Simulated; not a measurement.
# Energy of ZrO$_{2}$ along a shift of atoms along one path

System: ZrO$_{2}$ (6 atoms in the cell).
Method: DFT r2SCAN, scalar-relativistic, plane waves, PAW, no spin polarisation.

The 8 runs differ only in the geometry, by a shift of atoms along one path in a fixed cell. The shift s is measured from run 5: O3 moves along the Cartesian direction (−1.00, 0.00, 0.00), and Zr1, Zr2, O4, O5 and O6 with it in fixed proportion. The structure derives from an entry of the Crystallography Open Database.

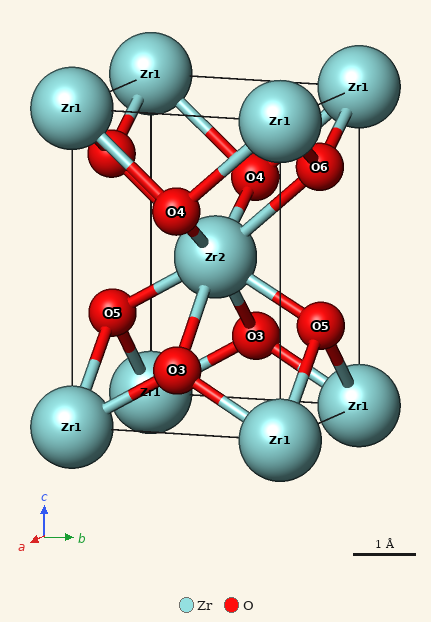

Figure 1. The structure of run 5 (ball-and-stick view of the cell of the calculation, seen slightly off an axis; atoms are numbered from 1 in the order of the input). An atom can appear more than once, as a periodic image.

### Input of run 5
```yaml
crystal:
  lattice:
    - [3.6014526624, 0.0, 0.0]
    - [0.0, 3.6014526624, 0.0]
    - [0.0, 0.0, 5.2281148285]
  atoms:
    - { symbol: Zr, position: [0.0021043877, -8.35625e-05, 0.0] }
    - { symbol: Zr, position: [0.5021043877, 0.4999164375, 0.5] }
    - { symbol: O, position: [-0.0124949425, 0.4999802982, 0.1967750477] }
    - { symbol: O, position: [0.0004961577, 0.5004961577, 0.6967750477] }
    - { symbol: O, position: [0.4875050575, -1.97018e-05, 0.3032249523] }
    - { symbol: O, position: [0.5004961577, 0.0004961577, 0.8032249523] }
basis:
  ecutwfc: 500
kpoints:
  mp_grid: { grid: [6, 6, 6] }
hamiltonian:
  xc: r2scan
scf:
  occupations: { method: gaussian, width: 0.05 }
output:
  forces: true
  stress: true
  eigenvalues: true
```

Command:
```bash
dft run input.yaml --threads 2 --pin off --max-ram 5120MiB --backend cpu --events-out ev --progress --plain --runs-dir out
```

Run 6 differs from it as follows:
```diff
-    - { symbol: Zr, position: [0.0021043877, -8.35625e-05, 0.0] }
-    - { symbol: Zr, position: [0.5021043877, 0.4999164375, 0.5] }
-    - { symbol: O, position: [-0.0124949425, 0.4999802982, 0.1967750477] }
-    - { symbol: O, position: [0.0004961577, 0.5004961577, 0.6967750477] }
-    - { symbol: O, position: [0.4875050575, -1.97018e-05, 0.3032249523] }
-    - { symbol: O, position: [0.5004961577, 0.0004961577, 0.8032249523] }
+    - { symbol: Zr, position: [0.0035073128, -0.0001392708, 0.0] }
+    - { symbol: Zr, position: [0.5035073128, 0.4998607292, 0.5] }
+    - { symbol: O, position: [-0.0208249042, 0.4999671637, 0.1967750477] }
+    - { symbol: O, position: [0.0008269295, 0.5008269295, 0.6967750477] }
+    - { symbol: O, position: [0.4791750958, -3.28363e-05, 0.3032249523] }
+    - { symbol: O, position: [0.5008269295, 0.0008269295, 0.8032249523] }
```

### Results, with one run withheld

| run | shift s of O3 (Å) | free energy per atom, from the lowest run given (meV) | pressure (GPa) | gap on the mesh (eV) | force along the path (eV/Å) |
| --- | --- | --- | --- | --- | --- |
| 1 | −0.1650 | 1.86 | 0.18 | 4.68 | 0.207 |
| 2 | −0.1050 | 0.41 | 0.03 | 4.64 | 0.090 |
| 3 | −0.0300 | 0.00 | −0.02 | 4.62 | −0.021 |
| 4 | −0.0150 | 0.08 | −0.01 | 4.62 | −0.043 |
| 5 | 0.0000 | 0.22 | 0.01 | 4.63 | −0.066 |
| 6 | 0.0300 | ? | ? | ? | ? |
| 7 | 0.0450 | 0.99 | 0.09 | 4.66 | −0.143 |
| 8 | 0.0600 | 1.39 | 0.13 | 4.67 | −0.174 |

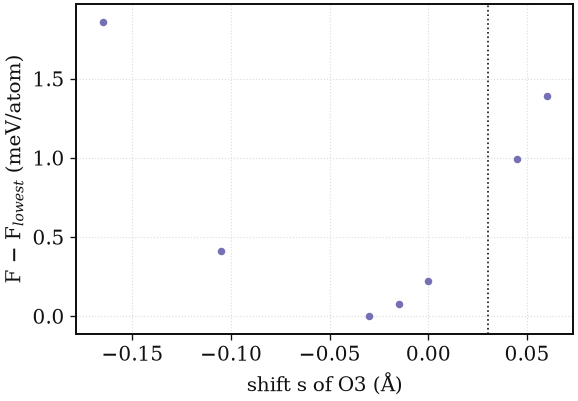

Figure 2. Free energy per atom of the runs given; the dotted line marks run 6.

Estimate the energy of run 6 from the others.

A cubic polynomial in the coordinate, fitted to the 7 runs given, misses them by at most 0.02 meV per atom. With x = s + 0.0300, it reads F = −0.012683 + 4.1085 x + 128.81 x² − 31.578 x³ (meV per atom). At run 6 it gives 0.69 meV per atom, and the run itself gives 0.67. The slope of the fit gives a force −dF/ds of −0.115 eV/Å along the path (summed over the atoms that move), and the printed forces give −0.116 eV/Å. The fit has its minimum at s = −0.0459 Å. The gap on the mesh lies between 4.62 eV (run 3) and 4.68 eV (run 1); run 6 has 4.65 eV. These are gaps of this functional on this mesh, which can miss the band edges; they aren't the measured gap.

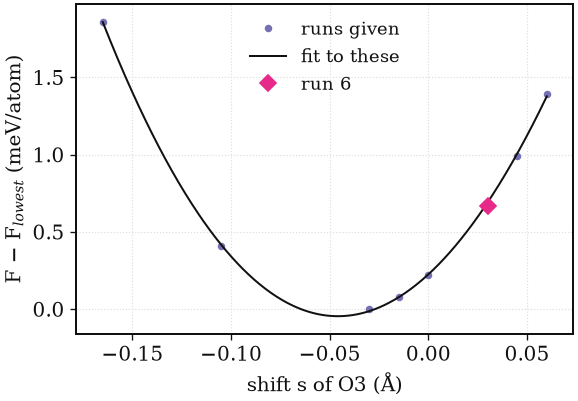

Figure 3. The fit and the withheld run.

### Output, shortened to warnings, some set-up lines, iterations and results (run 6)
```
Basis set: ecut = 500 eV, 1739 PW (Γ), exchange–correlation on 108×108×160 points (64 copies of the dense FFT grid, shifted against one another)
Symmetry: 2 space group operations
k-points: 80 of 216 (time reversal used)
Initial density: superposition of atomic densities (neutral atoms: chi_scale 0, normalization atom), corrected by the library's trained network
[...]
SCF iter   1: F=—  HF=-10676.170594 eV  |F-HF|=—  |Δ(HF+E_count)|=         —  Δρ=1.52e-2  dr2=1.84e-1  dr2_τ=3.82e-1  ethr=1.77e-3  ⟨swp⟩=5.7  Hψ=9960  notcnv=0
SCF iter   2: F=—  HF=-10676.291842 eV  |F-HF|=—  |Δ(HF+E_count)|=   1.21e-1  Δρ=6.61e-3  dr2=1.25e-2  dr2_τ=6.72e-3  ethr=3.84e-4  ⟨swp⟩=2.0  Hψ=4602  notcnv=0  defer=160
SCF iter   3: F=—  HF=-10676.291602 eV  |F-HF|=—  |Δ(HF+E_count)|=   2.40e-4  Δρ=2.79e-3  dr2=2.46e-3  dr2_τ=3.51e-4  ethr=2.61e-5  ⟨swp⟩=2.5  Hψ=4140  notcnv=0
SCF iter   4: F=—  HF=-10676.291654 eV  |F-HF|=—  |Δ(HF+E_count)|=   5.18e-5  Δρ=3.98e-4  dr2=4.61e-5  dr2_τ=1.10e-5  ethr=5.13e-6  ⟨swp⟩=2.1  Hψ=3977  notcnv=0
SCF iter   5: F=—  HF=-10676.291682 eV  |F-HF|=—  |Δ(HF+E_count)|=   2.84e-5  Δρ=9.28e-5  dr2=5.21e-6  dr2_τ=4.56e-7  ethr=9.60e-8  ⟨swp⟩=2.2  Hψ=4149  notcnv=0
SCF iter   6: F=—  HF=-10676.291682 eV  |F-HF|=—  |Δ(HF+E_count)|=   2.68e-7  Δρ=2.81e-5  dr2=5.54e-7  dr2_τ=4.44e-8  ethr=1.08e-8  ⟨swp⟩=2.0  Hψ=3520  notcnv=0
SCF iter   7: F=-10676.291682 eV  HF=-10676.291682 eV  |F-HF|=5.98e-8  |Δ(HF+E_count)|=   8.60e-8  Δρ=1.09e-5  dr2=8.00e-8  dr2_τ=4.42e-9  ethr=2.08e-10  ⟨swp⟩=5.6  Hψ=8757  …
SCF 1 converged in 7 iterations: F = -10676.291682 eV  dr2 = 8.00e-8
SCF converged after 7 iterations
Free energy (F): -10676.291682 eV
Harris-Foulkes:  -10676.291682 eV  (|F-HF|=5.98e-8)
Internal energy: -10676.291682 eV  (E = F + TS)
E sigma→0 (E₀):  -10676.291682 eV
Fermi energy:    13.045575 eV
--- Per-component energies (eV) ---
  E_band       = -186.099055
  E_kinetic    = 1378.161211
  E_local      = -2353.714207  (includes V_loc(G=0)·N_el)
  E_nonlocal   = 339.302533
  E_hartree    = 778.224634
  E_xc         = -610.938603
  E_vxc        = -852.427478  (∫ρ·V_xc dr)
  E_paw        = -6579.205868  (= ΣΔE_a)
  E_vpaw       = -305.702989  (= ΣTr[D̂ρ^β])
  E_aug_tail   = 0.004079  (compensation charges beyond the density's cutoff)
  E_vtau       = 51.820869  (kinetic-family band-sum trace: ∫τ·v_τ [+ j·A + Jᵃ·Aᵃ] dr)
  E_ewald      = -3627.668214
  E_core_change = -0.457247  (= ΣΔE_core)
  E_smearing   = -0.000000  (= −TS)
  E_closure    = -0.000000  (closes the sum)
  Σ components = -10676.291682   (vs F -10676.291682, Δ=0.00e0)
--- Forces (eV/Å), atoms counted from 1 ---
  atom   1  Zr    -0.04813987     0.00180075    -0.01611329
  atom   2  Zr    -0.04813987     0.00180075     0.01611329
  atom   3  O      0.04960339     0.00007723    -0.04135154
  atom   4  O     -0.00146881    -0.00188040     0.01436203
  atom   5  O      0.04960339     0.00007723     0.04135154
  atom   6  O     -0.00146881    -0.00188040    -0.01436203
  max |Σ_I F_I| component: 1.06e-5 eV/Å
--- Stress (GPa, compression-positive) ---
        0.357063      -0.001739       0.000000
       -0.001739      -0.152693       0.000000
        0.000000       0.000000      -0.036144
  P = ⅓ Tr σ = 0.0561 GPa (0.561 kbar)
```

Cost: 8 timed runs behind this (r2SCAN single point; inputs of 6 atoms) took 8.2 to 14 s of wall time each (median 11 s), on 2 threads of virtual AMD Turin (Zen 5). The hosts were shared, and the program was a development build.
